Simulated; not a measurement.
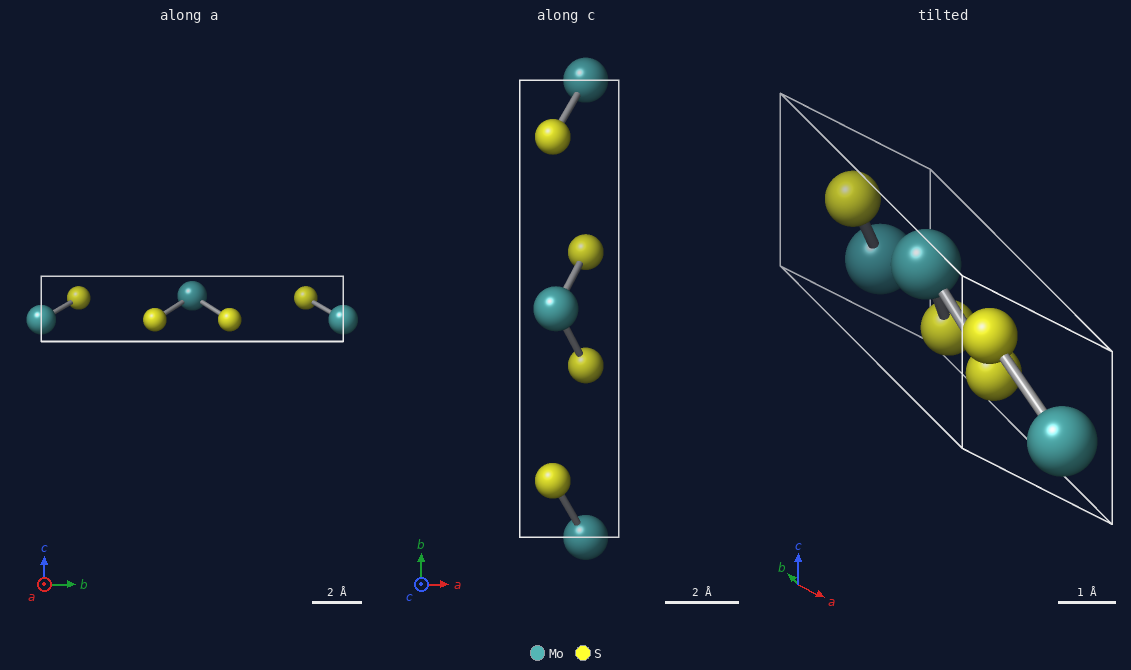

The crystal in a ball-and-stick representation, seen along the a axis, along the c axis and slightly off an axis. The conventional unit cell is outlined; an atom on or near a face, edge or corner is repeated at each equivalent position.

Cell: a = 3.141 Å, b = 12.579 Å, c = 3.141 Å, α = 90.00°, β = 120.00°, γ = 90.00°.

**What is the formula unit?**

MoS₂. The cell holds 2 Mo, 4 S, counting shared atoms by their share.

**What is the Hermann-Mauguin symbol of the space group?**

Pm (No. 6), with Mo on 1b, Mo on 1a, S on 2c and S on 2c.

**Describe the bonded network.**

The contacts within bonding distance build MoS2 layers parallel to (010).

Its origin is a structure as deposited in the Crystallography Open Database. The cell was then strained or its atoms displaced on purpose. A calculation with the program used it as input.

At this level of theory the cell isn't at rest (force components up to 1.8 eV/Å), so its distances can differ from those at equilibrium, the more so the softer the solid.

Cost: the PBEsol single point behind this (6 atoms in its input) took 28 s of wall time on one thread of Intel Xeon Platinum 8488C (Sapphire Rapids), with a peak memory of 0.67 GiB. The host was shared, and the program was a development build.
